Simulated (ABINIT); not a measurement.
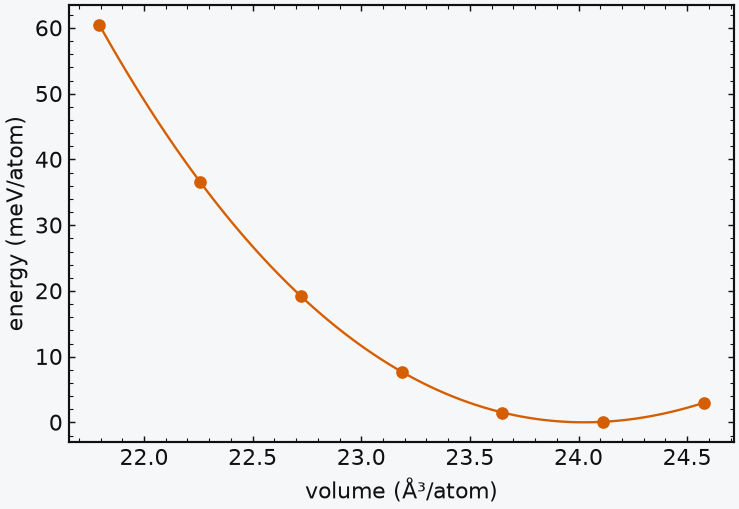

The picture above shows the energy against volume for YSe, space group Fm-3m (No. 225).

Cell as given: a = 4.033 Å, b = 4.033 Å, c = 4.033 Å, α = 60.00°, β = 60.00°, γ = 60.00°; 2 atoms.

Calculation (ABINIT 10.8.3): plane-wave DFT, no spin polarisation; energies at scaled volumes of the given cell, shape and fractions fixed, counted from the fit's minimum, third-order Birch-Murnaghan fit. Level: PBE.

```
         setting                      value
          k mesh                      8×8×8
     occupations                Fermi–Dirac
  smearing width                    0.05 eV
      potentials           JTH PAW PBE v2.0
     wave cutoff                   435.4 eV
program settings  ecut fine grid 870.764 eV
```

Give the values behind the plot as a table.

| volume (Å³/atom) | energy (meV/atom) |
| --- | --- |
| 21.79 | 60.50 |
| 22.26 | 36.61 |
| 22.72 | 19.20 |
| 23.19 | 7.74 |
| 23.65 | 1.49 |
| 24.11 | 0.07 |
| 24.58 | 2.97 |

Caveats: pressures at fixed basis lie under the slope of the energies.

The PBE equation of state behind this (2 atoms in its input) needed 46 s of wall time on one thread of Intel Xeon 6975P-C (Granite Rapids). Launch command: `abinit run.abi > log 2>&1`. The host was shared, so the time is rough.
